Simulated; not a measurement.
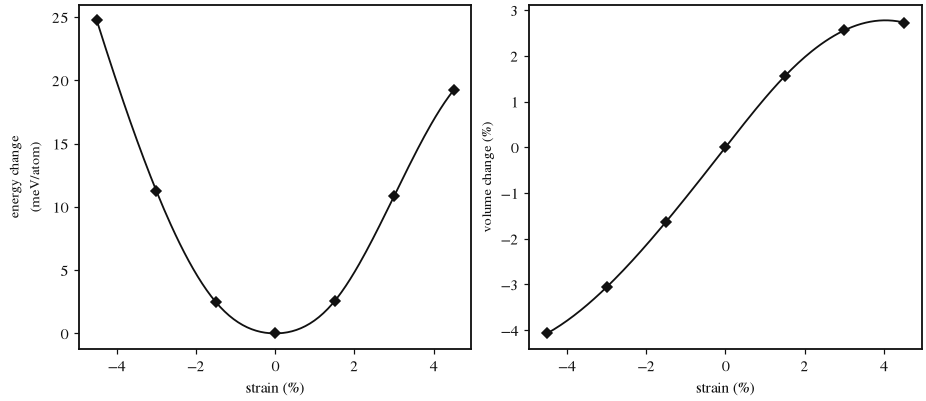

**Figure.** Energy change and volume change against strain for CaPd, space group Pm-3m (No. 221).

The energy rises on both sides of the starting structure, which is therefore the lowest of these points. The energy change is 24.75 meV/atom at strain −4.5 % and 19.22 meV/atom at 4.5 %; the lowest computed point is at strain 0.0 % (0.00 meV/atom). The volume change rises from −4.07 % at strain −4.5 % to 2.73 % at 4.5 %. The solid is metallic at every point.

How it was computed, with an electronic-structure code: energy, stress and cell of a relaxed crystal along a series of strains, atoms and what the cell freedom names relaxed within the symmetry; plane waves with PAW datasets, Γ-centred k mesh; energies extrapolated to zero smearing. Level: PBE, no spin polarisation.

- wave cutoff: 420 eV
- k mesh: 12×12×12
- occupations: Gaussian
- smearing width: 0.1 eV
- strain kind: biaxial in the ab plane
- cell freedom: length and tilt of c free

Cell as given: a = 3.538 Å, b = 3.538 Å, c = 3.538 Å, α = 90.00°, β = 90.00°, γ = 90.00°; 2 atoms.

Wall times with 2 atoms in the input: PBE single point, 3.4 s; PBE cell relaxation (6 runs), 13 to 29 s each. They ran on one thread (processor not recorded). Each time covers all that its run computed. The program was a development build.
